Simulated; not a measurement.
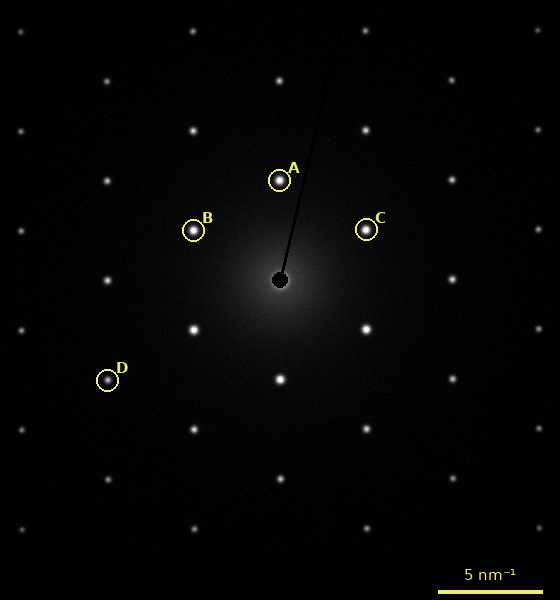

Simulated selected-area electron diffraction pattern (100 kV, kinematic approximation, thin crystal, B = 0.5 Å² for all atoms). The zone axis points towards the electron source and the pattern is seen from the source side.

Ge, space group Fd-3m (No. 227), a = 5.89 Å. Structure: the geometry relaxed with the program, DFT, BLYP, plane waves (420 eV) with PAW, scalar-relativistic.

```
Ge
1.0
     5.89383    0.00000    0.00000
     0.00000    5.89383    0.00000
     0.00000    0.00000    5.89383
Ge
8
Direct
  0.50000 0.00000 0.50000
  0.25000 0.25000 0.25000
  0.50000 0.50000 0.00000
  0.25000 0.75000 0.75000
  0.00000 0.00000 0.00000
  0.75000 0.25000 0.75000
  0.00000 0.50000 0.50000
  0.75000 0.75000 0.25000
```

Spot A is indexed -2 2 0 and spot B -2 0 2.

Question: Give hkl for C, D.

Answer: C = A − B = 0 2 -2 (d = 2.084 Å). D = −2A + 2B = 0 -4 4 (d = 1.042 Å).

Question: Find the zone axis.

Answer: The cross product of A and B is parallel to [111]; every spot obeys hu + kv + lw = 0.

Question: What are the spacings of A and B and the angle between them?

Answer: d(A) = 2.084 Å, d(B) = 2.084 Å, and the angle is 60.0°.

Time and hardware: a run of the BLYP relaxation behind this (2 atoms in its input) took 0.98 s of wall time on 4 threads (processor not recorded). The program was a development build.
